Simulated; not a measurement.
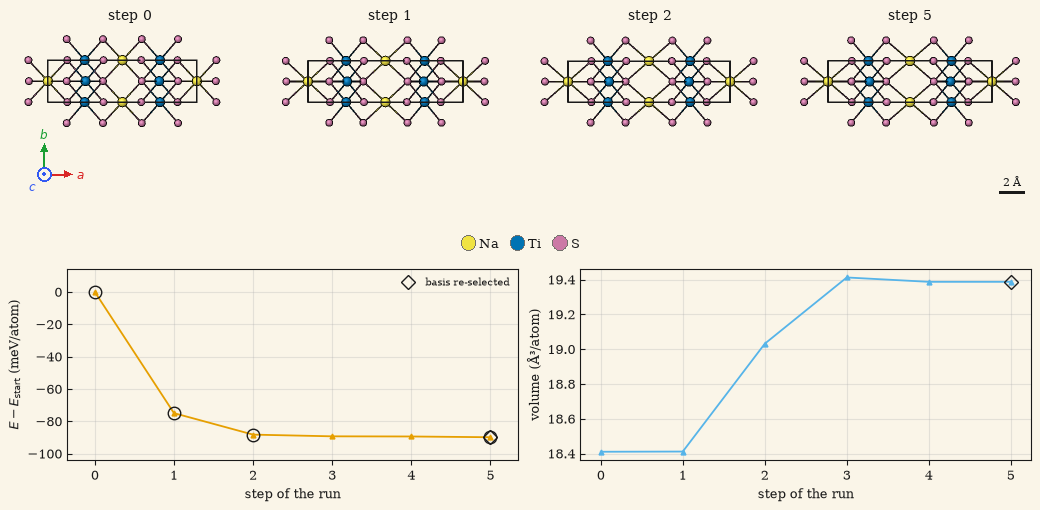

Frames of a relaxation of crystalline NaTi2S4 (set up in C2/m) (coarse preliminary run), marked on the history of the run. A ball-and-stick model of the conventional cell (2 times the calculation's cell), seen along the c axis. Lengths and directions refer to the drawn axes.

Case: Li replaced by Na, relaxed.

These are results of DFT PBE+D3(BJ), scalar-relativistic, plane waves, PAW, not measurements.

Input file:
```yaml
crystal:
  lattice:
    - [6.8407483291, -1.7371510302, -0.0501804661]
    - [6.8407483291, 1.7371510302, -0.0501804661]
    - [-2.5568783984, 0.0, 5.441235545]
  atoms:
    - { symbol: Na, position: [0.5, 0.5, 0.5] }
    - { symbol: Ti, position: [0.7527292336, 0.7527292336, 0.7593370733] }
    - { symbol: Ti, position: [0.2472707664, 0.2472707664, 0.2406629267] }
    - { symbol: S, position: [0.626595794, 0.626595794, 0.9626587859] }
    - { symbol: S, position: [0.1302337582, 0.1302337582, 0.4651532989] }
    - { symbol: S, position: [0.8697662418, 0.8697662418, 0.5348467011] }
    - { symbol: S, position: [0.373404206, 0.373404206, 0.0373412141] }
basis:
  ecutwfc: 420
kpoints:
  mp_grid: { grid: [6, 6, 4] }
hamiltonian:
  xc: pbe
  dispersion: d3bj
scf:
  occupations: { method: gaussian, width: 0.1 }
output:
  forces: true
  stress: true
  eigenvalues: true
relax:
  adjacent_minimum: "off"
  f_tol: 0.0325
  max_steps: 70
  cell: { stress_tol: 0.24 }
```

Command:
```bash
dft run input.yaml --threads 2 --pin off --max-ram 5120MiB --backend cpu --events-out ev --progress --plain --runs-dir out
```

**Describe the path.**

The largest moves relative to the cell, 0.22 Å, are those of S4 and S7. S7 goes along [−1 0 −1]. Largest moves by element: S 0.22 Å, Ti 0.01 Å. Na stays in place. Cell: a 13.682 → 14.712 Å (+7.5 %), b 3.474 → 3.411 Å (−1.8 %), c 6.012 → 5.851 Å (−2.7 %), β 115.6° → 112.4°. Volume +5.3 %. Near-neighbour distances that change, for instance: Na1–Ti2 3.119 → 3.436 Å, Na1–S4 2.564 → 2.800 Å, Na1–S5 2.561 → 2.769 Å, Ti2–S6 2.501 → 2.419 Å. Bond angles that change, for instance: S4–Na1–S5 85.5° → 75.1°, S4–Na1–S6 94.5° → 104.9°, S5–Na1–S5 85.4° → 76.0°. The space group stays C2/m (No. 12). After 4 accepted moves (5 points after the start) the energy has fallen by 89.8 meV per atom. Largest force component: 1.7 eV/Å at the start, 0.032 eV/Å at the end. The pressure goes from −3.02 to 0.07 GPa. The SCF was repeated once at an unchanged geometry on a basis and grid sized afresh for the cell, which shifted the energy by 0.5 meV per atom at most. The run took 29 s on 2 threads of AMD EPYC 7B13 (Zen 3), with other jobs on the host, peak memory 0.6 GiB. From step 0 to 1: S atoms move most (0.16 Å), energy −74.9 meV per atom. From step 1 to 2: S atoms move most (0.03 Å), volume +3.4 %, energy −13.3 meV per atom. From step 2 to 5: S atoms move most (0.02 Å), volume +1.9 %, energy −1.6 meV per atom.

```
step  E − E(0), meV/atom  largest force component, eV/Å  pressure, GPa  volume, Å³/atom                      note
   0                0.00                         1.6530          -3.02           18.411                          
   1              -74.89                         0.2547           2.87           18.412                          
   2              -88.18                         0.0931           0.87           19.032                          
   3              -89.23                         0.0453          -0.14           19.413                          
   4              -89.33                         0.0318           0.01           19.388                          
   5              -89.79                         0.0315           0.07           19.388  same geometry, new basis
```
